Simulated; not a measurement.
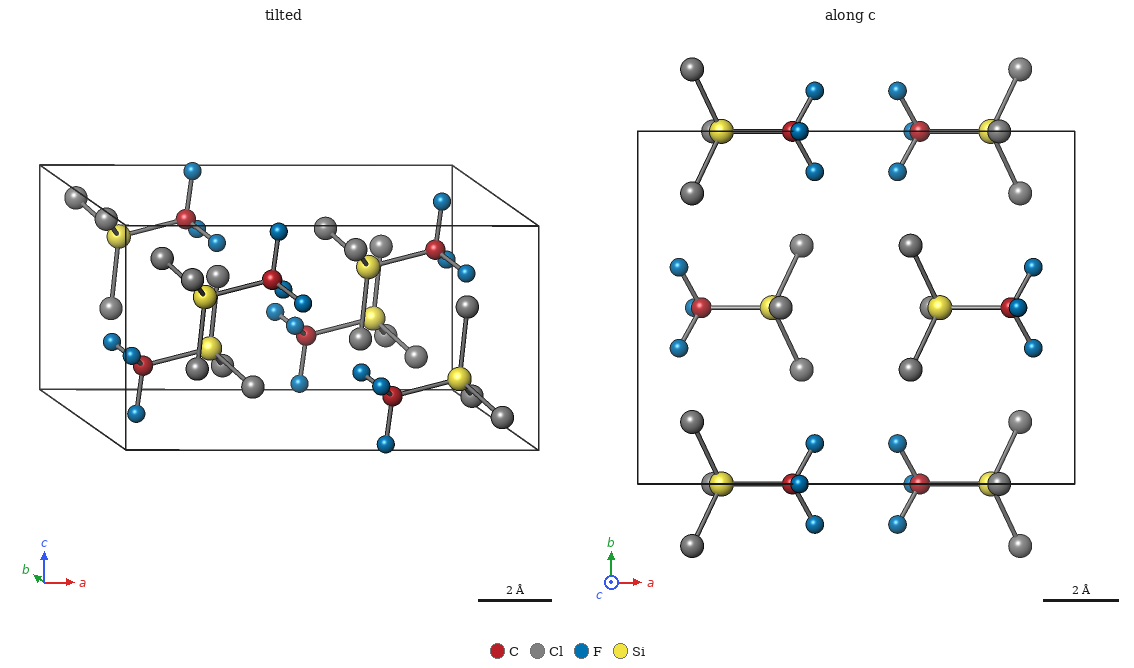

The crystal in a ball-and-stick representation, seen slightly off an axis and along the c axis. Thin lines show the conventional unit cell, with boundary atoms drawn in all their periodic places. Finite groups of bonded atoms are drawn whole. Cell: a = 11.79 Å, b = 9.50 Å, c = 6.31 Å, α = 90.00°, β = 92.72°, γ = 90.00°.

The structure is a structure as deposited in the Crystallography Open Database, scaled to 103.9 % of the listed volume; no relaxation was done. A calculation with the program used it as input.

**Explain the picture.**

The stoichiometry is SiCCl3F3. Its lattice is base-centred monoclinic, its space group C2/m (No. 12). With Z = 4, the cell contains 4 Si, 4 C, 12 Cl, 12 F. C is coordinated by three F and one Si in a distorted tetrahedral arrangement (about 1.3 Å to F, 2.0 Å to Si). Cl is coordinated by one Si at about 2.0 Å. F is coordinated by one C at about 1.3 Å. The neighbours of Si are three Cl and one C in a tetrahedral arrangement (about 2.0 Å to Cl, 2.0 Å to C). The bonds build separate SiCCl3F3 groups.

The calculation used an electronic-structure code, DFT, PAW plane waves, PBE, with E_cut = 420 eV, k-points about 0.25 Å⁻¹ apart, Fermi-Dirac smearing of 0.1 eV, no spin polarisation.

**What is the band gap, if any?**

An insulator at this level, with a gap of 6.05 eV on the k-mesh.

**State the Bader charges by element.**

Si +2.85 e; C +1.23 e; Cl -0.72 e; F -0.64 e.

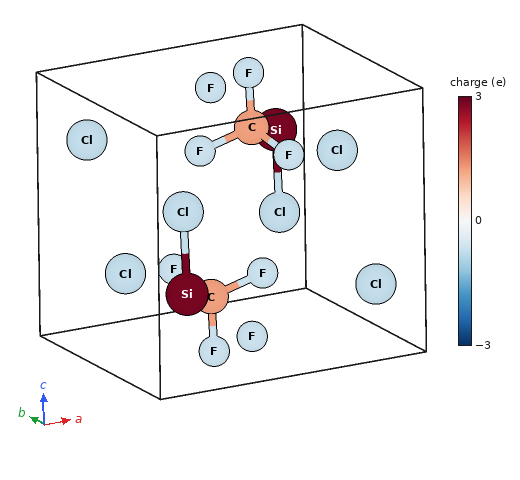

The atoms coloured by those charges. The run's cell of 16 atoms is drawn, so axes and origin can differ from the first picture.

**Is the structure relaxed at this level of theory?**

No. The largest force is 0.96 eV/Å, on C. The pressure is 1.5 GPa, so the cell would expand.

Time and hardware: the run behind this (16 atoms in its input) took 2.2 min (wall time) on one thread (processor not recorded). The program was a development build.
